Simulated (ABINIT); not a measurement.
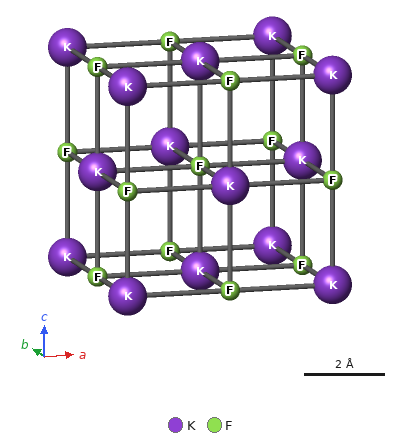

*The structure (ball-and-stick view of the cell 4 times as large as that of the calculation, set on its symmetry axes, seen slightly off an axis).*

Near neighbours in the crystal (not all of them lie inside the picture): K has 6 F at 2.67 Å; F has 6 K at 2.67 Å.

## Run report: KF, dielectric calculation (part 1 of 2)

- system: KF (2 atoms in the cell)
- method: Kohn-Sham DFT of a periodic cell, BLYP, PseudoDojo NC SR PBE v0.5 standard, no spin polarisation (ABINIT 10.8.3)

The structure derives from an entry of the Crystallography Open Database.

The input:
```
ndtset 3

pp_dirpath "./"
pseudos "K.upf, F.upf"

acell 3*1.0 Angstrom
rprim
     0.0000000000     2.6718500000     2.6718500000
     2.6718500000     0.0000000000     2.6718500000
     2.6718500000     2.6718500000     0.0000000000
ntypat 2
znucl 19 9
natom 2
typat 1 2
xred
            0.0            0.0            0.0
            1/2            1/2            1/2

ecut 42.0

ngkpt 4 4 4
nshiftk 4
shiftk
     0.5000000000     0.5000000000     0.5000000000
     0.5000000000     0.0000000000     0.0000000000
     0.0000000000     0.5000000000     0.0000000000
     0.0000000000     0.0000000000     0.5000000000

ixc -106131

nband 8
occopt 1

nstep 80
diemac 6.0

prteig 0
prtebands 0
prtwf 0
prtden 0
prtpot 0

kptopt1 1
tolvrs1 1.0e-15
prtwf1 1

iscf2 -3
rfelfd2 2
rfdir2 1 1 1
getwfk2 1
kptopt2 2
nqpt2 1
qpt2 0.0 0.0 0.0
tolwfr2 1.0e-18
prtwf2 1

rfelfd3 3
rfdir3 1 1 1
getwfk3 1
getddk3 2
kptopt3 2
nqpt3 1
qpt3 0.0 0.0 0.0
tolvrs3 1.0e-9
```

File mrgddb.in:
```
merged_DDB
KF
2
runo_DS1_DDB
runo_DS3_DDB
```

File anaddb.abi:
```
ddb_filepath "merged_DDB"
output_file "anaddb.abo"
outdata_prefix "ana"
asr 1
chneut 1
dipdip 1
dieflag 2
enunit 0
```

Launched with:
```bash
abinit run.abi > log 2>&1
mrgddb < mrgddb.in > mrgddb.log 2>&1
anaddb anaddb.abi > anaddb.log 2>&1
```

Log:
```
.Version 10.8.3 of ABINIT
 DATASET    1 : space group Fm -3 m (#225); Bravais cF (face-center cubic)
================================================================================
 Values of the parameters that define the memory need for DATASET  1.
     intxc =       0    ionmov =       0      iscf =       7    lmnmax =       6
     lnmax =       6     mgfft =      45  mpssoang =       3    mqgrid =    3001
     natom =       2  nloc_mem =       1    nspden =       1   nspinor =       1
    nsppol =       1      nsym =      48    n1xccc =    2501    ntypat =       2
    occopt =       1   xclevel =       2
       mpw =        3360          nfft =       91125          nkpt =          10
================================================================================
================================================================================

 DATASET    2 : space group Fm -3 m (#225); Bravais cF (face-center cubic)
================================================================================
 Values of the parameters that define the memory need for DATASET  2 (RF).
     intxc =       0      iscf =      -3    lmnmax =       6     lnmax =       6
     mgfft =      45  mpssoang =       3    mqgrid =    3001     natom =       2
  nloc_mem =       1    nspden =       1   nspinor =       1    nsppol =       1
      nsym =      48    n1xccc =    2501    ntypat =       2    occopt =       1
   xclevel =       2
      nfft =       91125          nkpt =         128
================================================================================
================================================================================

 DATASET    3 : space group Fm -3 m (#225); Bravais cF (face-center cubic)
================================================================================
 Values of the parameters that define the memory need for DATASET  3 (RF).
     intxc =       0      iscf =       7    lmnmax =       6     lnmax =       6
     mgfft =      45  mpssoang =       3    mqgrid =    3001     natom =       2
  nloc_mem =       1    nspden =       1   nspinor =       1    nsppol =       1
      nsym =      48    n1xccc =    2501    ntypat =       2    occopt =       1
   xclevel =       2
      nfft =       91125          nkpt =         128
================================================================================
================================================================================

--------------------------------------------------------------------------------
------------- Echo of variables that govern the present computation ------------
--------------------------------------------------------------------------------
 -outvars: echo values of preprocessed input variables --------
            acell      1.8897261259E+00  1.8897261259E+00  1.8897261259E+00 Bohr
              amu      3.90983000E+01  1.89984032E+01
           diemac      6.00000000E+00
             ecut      4.20000000E+01 Hartree
           getddk1          0
           getddk2          0
           getddk3          2
           getwfk1          0
           getwfk2          1
           getwfk3          1
             iscf1          7
             iscf2         -3
             iscf3          7
              ixc     -106131
           jdtset        1    2    3
                       outvar_i_n : Printing only first  50 k-points.
           kptopt1          1
           kptopt2          2
           kptopt3          2
         kptrlatt        4   -4    4     -4    4    4     -4   -4    4
          kptrlen      4.03925180E+01
            natom           2
            nband1          8
            nband2          8
            nband3          8
           ndtset           3
            ngfft          45      45      45
             nkpt1         10
             nkpt2        128
             nkpt3        128
             nqpt1          0
             nqpt2          1
             nqpt3          1
            nstep          80
             nsym          48
           ntypat           2
        optdriver1          0
        optdriver2          1
        optdriver3          1
           prtden           0
        prtebands           0
           prteig           0
            prtwf1          1
            prtwf2          1
            prtwf3          0
           rfelfd1          0
           rfelfd2          2
           rfelfd3          3
            rprim      0.0000000000E+00  2.6718500000E+00  2.6718500000E+00
                       2.6718500000E+00  0.0000000000E+00  2.6718500000E+00
                       2.6718500000E+00  2.6718500000E+00  0.0000000000E+00
           shiftk      5.00000000E-01  5.00000000E-01  5.00000000E-01
          spgroup         225
           tolvrs1     1.00000000E-15
           tolvrs2     0.00000000E+00
           tolvrs3     1.00000000E-09
           tolwfr1     0.00000000E+00
           tolwfr2     1.00000000E-18
           tolwfr3     0.00000000E+00
            typat      1  2
                       outvars : Printing only first  50 k-points.
           xangst      0.0000000000E+00  0.0000000000E+00  0.0000000000E+00
                       2.6718500000E+00  2.6718500000E+00  2.6718500000E+00
            xcart      0.0000000000E+00  0.0000000000E+00  0.0000000000E+00
                       5.0490647495E+00  5.0490647495E+00  5.0490647495E+00
             xred      0.0000000000E+00  0.0000000000E+00  0.0000000000E+00
                       5.0000000000E-01  5.0000000000E-01  5.0000000000E-01
            znucl       19.00000    9.00000

================================================================================

 chkinp: Checking input parameters for consistency, jdtset=   1.

 chkinp: Checking input parameters for consistency, jdtset=   2.

 chkinp: Checking input parameters for consistency, jdtset=   3.

================================================================================
== DATASET  1 ==================================================================

--- !DatasetInfo
iteration_state: {dtset: 1, }
dimensions: {natom: 2, nkpt: 10, mband: 8, nsppol: 1, nspinor: 1, nspden: 1, mpw: 3360, }
cutoff_energies: {ecut:  42.0, pawecutdg:  -1.0, }
electrons: {nelect:   1.60000000E+01, charge:   0.00000000E+00, occopt:   1.00000000E+00, tsmear:   1.00000000E-02, }
meta: {optdriver: 0, ionmov: 0, optcell: 0, iscf: 7, paral_kgb: 0, }
...

 Real(R)+Recip(G) space primitive vectors, cartesian coordinates (Bohr,Bohr^-1):
 R(1)=  0.0000000  5.0490647  5.0490647  G(1)= -0.0990282  0.0990282  0.0990282
 R(2)=  5.0490647  0.0000000  5.0490647  G(2)=  0.0990282 -0.0990282  0.0990282
 R(3)=  5.0490647  5.0490647  0.0000000  G(3)=  0.0990282  0.0990282 -0.0990282
 Unit cell volume ucvol=  2.5743217E+02 bohr^3
 Angles (23,13,12)=  6.00000000E+01  6.00000000E+01  6.00000000E+01 degrees

 getcut: wavevector=  0.0000  0.0000  0.0000  ngfft=  45  45  45
         ecut(hartree)=     42.000   => boxcut(ratio)=   2.11221

--- Pseudopotential description ------------------------------------------------
- pspini: atom type   1  psp file is ./K.upf
  19.00000   9.00000  171031                  znucl, zion, pspdat
12 -101130 2 -1 2222                          pspcod,pspxc,lmax,lloc,mmax
     nproj     2     2     2

- pspini: atom type   2  psp file is ./F.upf
   9.00000   7.00000  171031                  znucl, zion, pspdat
12 -101130 2 -1 832                           pspcod,pspxc,lmax,lloc,mmax
     nproj     2     2     1

   2.12806299E+02                                ecore*ucvol(ha*bohr**3)
--------------------------------------------------------------------------------

================================================================================

--- !BeginCycle
iteration_state: {dtset: 1, }
solver: {iscf: 7, nstep: 80, nline: 4, wfoptalg: 0, }
tolerances: {tolvrs: 1.00E-15, }
...

     iter   Etot(hartree)      deltaE(h)  residm     vres2
 ETOT  1  -54.661672597821    -5.466E+01 2.781E-01 3.898E+02
 ETOT  2  -54.749552807156    -8.788E-02 2.275E-04 1.874E+02
 ETOT  3  -54.779390642616    -2.984E-02 4.329E-04 5.103E+01
 ETOT  4  -54.785981726522    -6.591E-03 6.588E-05 4.378E+00
 ETOT  5  -54.786549348373    -5.676E-04 2.831E-06 4.168E-02
 ETOT  6  -54.786557455895    -8.108E-06 9.031E-08 3.424E-04
 ETOT  7  -54.786557524596    -6.870E-08 4.726E-10 5.230E-06
 ETOT  8  -54.786557525248    -6.515E-10 1.874E-11 1.496E-07
 ETOT  9  -54.786557525254    -6.452E-12 2.228E-13 9.347E-09
 ETOT 10  -54.786557525257    -3.197E-12 1.975E-14 6.585E-11
 ETOT 11  -54.786557525253     4.086E-12 3.677E-16 2.871E-12
 ETOT 12  -54.786557525253     4.619E-13 4.636E-18 1.066E-13
 ETOT 13  -54.786557525251     1.229E-12 1.181E-19 1.109E-15
 ETOT 14  -54.786557525257    -5.045E-12 4.135E-21 2.017E-17

 At SCF step   14       vres2   =  2.02E-17 < tolvrs=  1.00E-15 =>converged.

 Cartesian components of stress tensor (hartree/bohr^3)
  sigma(1 1)= -7.29653883E-05  sigma(3 2)=  0.00000000E+00
  sigma(2 2)= -7.29653883E-05  sigma(3 1)=  0.00000000E+00
  sigma(3 3)= -7.29653883E-05  sigma(2 1)=  0.00000000E+00

--- !ResultsGS
iteration_state: {dtset: 1, }
comment   : Summary of ground state results
lattice_vectors:
- [  0.0000000,   5.0490647,   5.0490647, ]
- [  5.0490647,   0.0000000,   5.0490647, ]
- [  5.0490647,   5.0490647,   0.0000000, ]
lattice_lengths: [   7.14046,    7.14046,    7.14046, ]
lattice_angles: [ 60.000,  60.000,  60.000, ] # degrees, (23, 13, 12)
lattice_volume:   2.5743217E+02
convergence: {deltae: -5.045E-12, res2:  2.017E-17, residm:  4.135E-21, diffor: null, }
etotal    :  -5.47865575E+01
entropy   :   0.00000000E+00
fermie    :   8.60254207E-03
cartesian_stress_tensor: # hartree/bohr^3
- [ -7.29653883E-05,   0.00000000E+00,   0.00000000E+00, ]
- [  0.00000000E+00,  -7.29653883E-05,   0.00000000E+00, ]
- [  0.00000000E+00,   0.00000000E+00,  -7.29653883E-05, ]
pressure_GPa:   2.1467E+00
xred      :
- [  0.0000E+00,   0.0000E+00,   0.0000E+00,  K]
- [  5.0000E-01,   5.0000E-01,   5.0000E-01,  F]
cartesian_forces: # hartree/bohr
- [ -0.00000000E+00,  -0.00000000E+00,  -0.00000000E+00, ]
- [ -0.00000000E+00,  -0.00000000E+00,  -0.00000000E+00, ]
force_length_stats: {min:   0.00000000E+00, max:   0.00000000E+00, mean:   0.00000000E+00, }
...

 Integrated electronic density in atomic spheres:
 ------------------------------------------------
 Atom  Sphere_radius  Integrated_density
    1        2.00000          6.93174436
    2        2.00000          7.00609415
================================================================================

 ----iterations are completed or convergence reached----

 Mean square residual over all n,k,spin=   63.616E-23; max=  41.352E-22
 reduced coordinates (array xred) for    2 atoms
       0.000000000000      0.000000000000      0.000000000000
       0.500000000000      0.500000000000      0.500000000000
 rms dE/dt=  0.0000E+00; max dE/dt=  0.0000E+00; dE/dt below (all hartree)
    1       0.000000000000      0.000000000000      0.000000000000
    2       0.000000000000      0.000000000000      0.000000000000

 cartesian coordinates (angstrom) at end:
    1      0.00000000000000     0.00000000000000     0.00000000000000
    2      2.67185000000000     2.67185000000000     2.67185000000000

 cartesian forces (hartree/bohr) at end:
    1     -0.00000000000000    -0.00000000000000    -0.00000000000000
    2     -0.00000000000000    -0.00000000000000    -0.00000000000000
 frms,max,avg= 0.0000000E+00 0.0000000E+00   0.000E+00  0.000E+00  0.000E+00 h/b

 cartesian forces (eV/Angstrom) at end:
    1     -0.00000000000000    -0.00000000000000    -0.00000000000000
    2     -0.00000000000000    -0.00000000000000    -0.00000000000000
 frms,max,avg= 0.0000000E+00 0.0000000E+00   0.000E+00  0.000E+00  0.000E+00 e/A
 length scales=  1.889726125908  1.889726125908  1.889726125908 bohr
              =  1.000000000000  1.000000000000  1.000000000000 angstroms
 Fermi (or HOMO) energy (hartree) =   0.00860   Average Vxc (hartree)=  -0.30647
 Eigenvalues (hartree) for nkpt=  10  k points:
 kpt#   1, nband=  8, wtk=  0.09375, kpt= -0.1250 -0.2500  0.0000 (reduced coord)
  -0.94346   -0.67507   -0.33443   -0.33228   -0.33141   -0.00537    0.00656    0.00762
 prteigrs : prtvol=0 or 1, do not print more k-points.

--- !EnergyTerms
iteration_state     : {dtset: 1, }
comment             : Components of total free energy in Hartree
kinetic             :  2.65037905074917E+01
hartree             :  1.41346234738262E+01
xc                  : -1.19623004768001E+01
Ewald energy        : -3.63106064938669E+01
psp_core            :  8.26649984559312E-01
local_psp           : -4.96356538950084E+01
non_local_psp       :  1.65693937454165E+00
total_energy        : -5.47865575252565E+01
total_energy_eV     : -1.49081817790741E+03
band_energy         : -5.25633343317763E+00
...

 Cartesian components of stress tensor (hartree/bohr^3)
  sigma(1 1)= -7.29653883E-05  sigma(3 2)=  0.00000000E+00
  sigma(2 2)= -7.29653883E-05  sigma(3 1)=  0.00000000E+00
  sigma(3 3)= -7.29653883E-05  sigma(2 1)=  0.00000000E+00

-Cartesian components of stress tensor (GPa)         [Pressure=  2.1467E+00 GPa]
- sigma(1 1)= -2.14671584E+00  sigma(3 2)=  0.00000000E+00
- sigma(2 2)= -2.14671584E+00  sigma(3 1)=  0.00000000E+00
- sigma(3 3)= -2.14671584E+00  sigma(2 1)=  0.00000000E+00

================================================================================
== DATASET  2 ==================================================================

--- !DatasetInfo
iteration_state: {dtset: 2, }
dimensions: {natom: 2, nkpt: 128, mband: 8, nsppol: 1, nspinor: 1, nspden: 1, mpw: 3360, }
cutoff_energies: {ecut:  42.0, pawecutdg:  -1.0, }
electrons: {nelect:   1.60000000E+01, charge:   0.00000000E+00, occopt:   1.00000000E+00, tsmear:   1.00000000E-02, }
meta: {optdriver: 1, rfelfd: 2, }
...

 mkfilename : getwfk/=0, take file _WFK from output of DATASET   1.

 Real(R)+Recip(G) space primitive vectors, cartesian coordinates (Bohr,Bohr^-1):
 R(1)=  0.0000000  5.0490647  5.0490647  G(1)= -0.0990282  0.0990282  0.0990282
 R(2)=  5.0490647  0.0000000  5.0490647  G(2)=  0.0990282 -0.0990282  0.0990282
 R(3)=  5.0490647  5.0490647  0.0000000  G(3)=  0.0990282  0.0990282 -0.0990282
 Unit cell volume ucvol=  2.5743217E+02 bohr^3
 Angles (23,13,12)=  6.00000000E+01  6.00000000E+01  6.00000000E+01 degrees
 setup1 : take into account q-point for computing boxcut.

 getcut: wavevector=  0.0000  0.0000  0.0000  ngfft=  45  45  45
         ecut(hartree)=     42.000   => boxcut(ratio)=   2.11221
```

The ABINIT run behind this (2 atoms in its input) took 8.3 min (wall time) on one thread of Arm Neoverse V1. The host was shared, so the time is rough.
